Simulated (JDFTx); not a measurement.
# Geometry relaxation, with input and output: Ta

Ta (1 atom in the cell), computed with Kohn-Sham DFT of a periodic cell, LDA, PseudoDojo-SR-LDA-0.4.1-standard, no spin polarisation (JDFTx 1.7.0 (patched build)).

The structure derives from an entry of the Crystallography Open Database. It belongs to a series of runs on one base structure; here: relaxed cell strained by -0.01 in Voigt component 4.

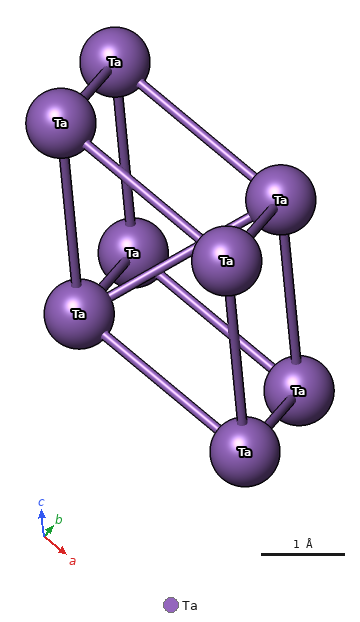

The input geometry (ball-and-stick view of the cell of the calculation, seen slightly off an axis).

**Key numbers**

```csv
quantity,value
outcome,converged
space group (tolerance 0.01 Å),Fmmm (69)
electrons treated,13
free energy,−1612.9481 eV
Fermi energy,19.199 eV
gap on the k-point mesh,none (metallic)
pressure,0.00 GPa
final volume,17.09 Å³
largest force (length of the vector),under 0.001 eV/Å
hardware,"1 thread of Arm Neoverse V1, 24 GiB of memory available, shared host"
wall time,86 s
peak memory,0.16 GiB
```

**Notes**

Spin–orbit coupling is left out, which matters for Ta.

**The input**
```
lattice \
   -3.0666100062     3.0666100062     3.0666100062 \
    3.0512769562    -3.0819430561     3.0819430561 \
    3.0512769562     3.0819430561    -3.0819430561
coords-type Lattice
ion Ta     0.0000000000     0.0000000000     0.0000000000 1

ion-species pseudo/Ta.upf
elec-cutoff 29
elec-ex-corr lda-PW
kpoint-folding 11 11 11
elec-smearing Fermi 0.0018374661
elec-n-bands 12
electronic-SCF nIterations 100 energyDiffThreshold 1e-10
electronic-minimize nIterations 30 energyDiffThreshold 1e-7
forces-output-coords Cartesian
ionic-minimize nIterations 20 energyDiffThreshold 1e-8 knormThreshold 2e-5

dump-name run.$VAR
dump End Ecomponents EigStats BandEigs Kpoints Forces Stress ElecDensity Dtot KEdensity
```

Command:
```bash
jdftx -c 1 -i Ta.in -o Ta.out
```

**What the program printed**
```
*************** JDFTx 1.7.0 (patched build) ***************

Input parsed successfully to the following command list (including defaults):
[... the input with its defaults ...]

---------- Setting up symmetries ----------

Non-trivial transmission matrix:
[   1   1   0  ]
[   0   1   0  ]
[   0   1   1  ]
with reduced lattice vectors:
[     -3.066610      3.066610      3.066610  ]
[      3.051277      3.051277      3.081943  ]
[      3.051277      3.051277     -3.081943  ]

Found 8 point-group symmetries of the bravais lattice
Found 8 space-group symmetries with basis
Applied RMS atom displacement 0 bohrs to make symmetries exact.

---------- Initializing the Grid ----------
R =
[     -3.06661      3.06661      3.06661  ]
[      3.05128     -3.08194      3.08194  ]
[      3.05128      3.08194     -3.08194  ]
unit cell volume = 115.352
G =
[ -4.02875e-18     1.0296     1.0296  ]
[    1.02445 0.00512238    1.02448  ]
[    1.02445    1.02448 0.00512238  ]
Minimum fftbox size, Smin = [  28  28  28  ]
Chosen fftbox size, S = [  28  28  28  ]

---------- Exchange Correlation functional ----------
Initalized Slater LDA exchange.
Initalized Perdew-Wang LDA correlation.

---------- Setting up pseudopotentials ----------
Width of ionic core gaussian charges (only for fluid interactions / plotting) set to 0

Reading pseudopotential file 'pseudo/Ta.upf':
  'Ta' pseudopotential, 'SLA  PW   NOGX NOGC' functional
  Generated using ONCVPSP code by D. R. Hamann
  13 valence electrons, 4 orbitals, 8 projectors, 1001 radial grid points, with lMax = 3
    5S    l: 0   occupation:  2.0   eigenvalue: -2.689826
    5P    l: 1   occupation:  6.0   eigenvalue: -1.453891
    5D    l: 2   occupation:  3.0   eigenvalue: -0.139008
    6S    l: 0   occupation:  2.0   eigenvalue: -0.206266
  Core radius for overlap checks: 2.22 bohrs.

Initialized 1 species with 1 total atoms.

Folded 1 k-points by 11x11x11 to 1331 k-points.

---------- Setting up k-points, bands, fillings ----------
Reduced to 216 k-points under symmetry.
Computing the number of bands and number of electrons
Calculating initial fillings.
nElectrons:  13.000000   nBands: 12   nStates: 216

----- Setting up reduced wavefunction bases (one per k-point) -----
average nbasis = 860.453 , ideal nbasis = 860.430

---------- Setting up ewald sum ----------
Optimum gaussian width for ewald sums = 1.914175 bohr.
Real space sum over 2197 unit cells with max indices [  6  6  6  ]
Reciprocal space sum over 2197 terms with max indices [  6  6  6  ]

---------- Allocating electronic variables ----------
Initializing wave functions:  linear combination of atomic orbitals
Note: number of bands (12) exceeds available atomic orbitals (10)
Ta pseudo-atom occupations:   s ( 2 2 )  p ( 6 )  d ( 3 )
	FillingsUpdate:  mu: +0.717522318  nElectrons: 13.000000
LCAOMinimize: Iter:   0  F: -59.2550618657023449  |grad|_K:  1.230e-04  alpha:  1.000e+00
	FillingsUpdate:  mu: +0.718802432  nElectrons: 13.000000
LCAOMinimize: Iter:   1  F: -59.2552494455251733  |grad|_K:  3.289e-06  alpha:  7.975e-01  linmin: -7.381e-04  cgtest:  7.566e-03
	FillingsUpdate:  mu: +0.718803476  nElectrons: 13.000000
LCAOMinimize: Iter:   2  F: -59.2552495850244654  |grad|_K:  5.266e-07  alpha:  8.292e-01  linmin: -3.207e-04  cgtest: -1.368e-03
	FillingsUpdate:  mu: +0.718802280  nElectrons: 13.000000
LCAOMinimize: Iter:   3  F: -59.2552495885443093  |grad|_K:  1.476e-08  alpha:  8.159e-01  linmin: -1.435e-03  cgtest:  8.227e-03
LCAOMinimize: Converged (|Delta F|<1.000000e-06 for 2 iters).

-------- Electronic minimization -----------
Will mix electronic density at each iteration.
	FillingsUpdate:  mu: +0.718802280  nElectrons: 13.000000
	FillingsUpdate:  mu: +0.710282693  nElectrons: 13.000000
SCF: Cycle:  0   F: -59.274023297177763   dF: -1.877e-02   |Residual|: 2.972e-02   |deigs|: 8.277e-02
	FillingsUpdate:  mu: +0.707454538  nElectrons: 13.000000
SCF: Cycle:  1   F: -59.274638520579224   dF: -6.152e-04   |Residual|: 1.283e-02   |deigs|: 6.678e-03
	FillingsUpdate:  mu: +0.705507613  nElectrons: 13.000000
SCF: Cycle:  2   F: -59.274747901955841   dF: -1.094e-04   |Residual|: 2.300e-03   |deigs|: 4.282e-03
	FillingsUpdate:  mu: +0.705631686  nElectrons: 13.000000
SCF: Cycle:  3   F: -59.274748406395787   dF: -5.044e-07   |Residual|: 5.421e-04   |deigs|: 4.758e-04
	FillingsUpdate:  mu: +0.705557367  nElectrons: 13.000000
SCF: Cycle:  4   F: -59.274748681838432   dF: -2.754e-07   |Residual|: 9.584e-05   |deigs|: 1.917e-04
	FillingsUpdate:  mu: +0.705544199  nElectrons: 13.000000
SCF: Cycle:  5   F: -59.274748692226005   dF: -1.039e-08   |Residual|: 6.906e-05   |deigs|: 6.319e-05
	FillingsUpdate:  mu: +0.705550055  nElectrons: 13.000000
SCF: Cycle:  6   F: -59.274748695473257   dF: -3.247e-09   |Residual|: 5.231e-06   |deigs|: 5.771e-05
	FillingsUpdate:  mu: +0.705550295  nElectrons: 13.000000
SCF: Cycle:  7   F: -59.274748695683705   dF: -2.104e-10   |Residual|: 1.936e-06   |deigs|: 5.042e-05
	FillingsUpdate:  mu: +0.705550353  nElectrons: 13.000000
SCF: Cycle:  8   F: -59.274748695728640   dF: -4.493e-11   |Residual|: 1.300e-06   |deigs|: 3.662e-05
	FillingsUpdate:  mu: +0.705550248  nElectrons: 13.000000
SCF: Cycle:  9   F: -59.274748695739611   dF: -1.097e-11   |Residual|: 4.399e-07   |deigs|: 3.022e-05
SCF: Converged (|Delta E|<1.000000e-10 for 2 iters).

Setting wave functions to eigenvectors of Hamiltonian

# Stress tensor in Cartesian coordinates [Eh/a0^3]:
[ -1.72688e-06            0            0  ]
[            0  6.36822e-07 -3.87686e-05  ]
[            0 -3.87686e-05  6.36822e-07  ]

# Ionic positions in lattice coordinates:
ion Ta   0.000000000000000   0.000000000000000   0.000000000000000 1

# Forces in Cartesian coordinates:
force Ta   0.000000000000000   0.000000000000000  -0.000000000000000 1

# Energy components:
   Eewald =      -50.1391849237734277
       EH =        7.0417639097336036
     Eloc =      -29.0726472878280120
      Enl =        4.4785328345551525
      Exc =      -14.7289909046984135
 Exc_core =        5.8896202467831760
       KE =       17.2564156960849218
-------------------------------------
     Etot =      -59.2744904291429933
       TS =        0.0002582665966174
-------------------------------------
        F =      -59.2747486957396106

IonicMinimize: Iter:   0  F: -59.274748695739611  |grad|_K:  0.000e+00
IonicMinimize: Converged (|grad|_K<2.000000e-05).

#--- Lowdin population analysis ---
# oxidation-state Ta +0.063

Dumping 'run.eigStats' ...
	eMin: -1.756429 at state 0 ( [ +0.000000 +0.000000 +0.000000 ] spin 0 )
	HOMO: +0.704725 at state 84 ( [ +0.090909 -0.454545 -0.181818 ] spin 0 )
	mu  : +0.705550
	LUMO: +0.705568 at state 208 ( [ +0.454545 +0.181818 -0.090909 ] spin 0 )
	eMax: +1.423842 at state 157 ( [ +0.272727 +0.181818 -0.181818 ] spin 0 )
	HOMO-LUMO gap: +0.000843
	Optical gap  : +0.013837 at state 96 ( [ +0.181818 +0.000000 +0.000000 ] spin 0 )
Done!
```
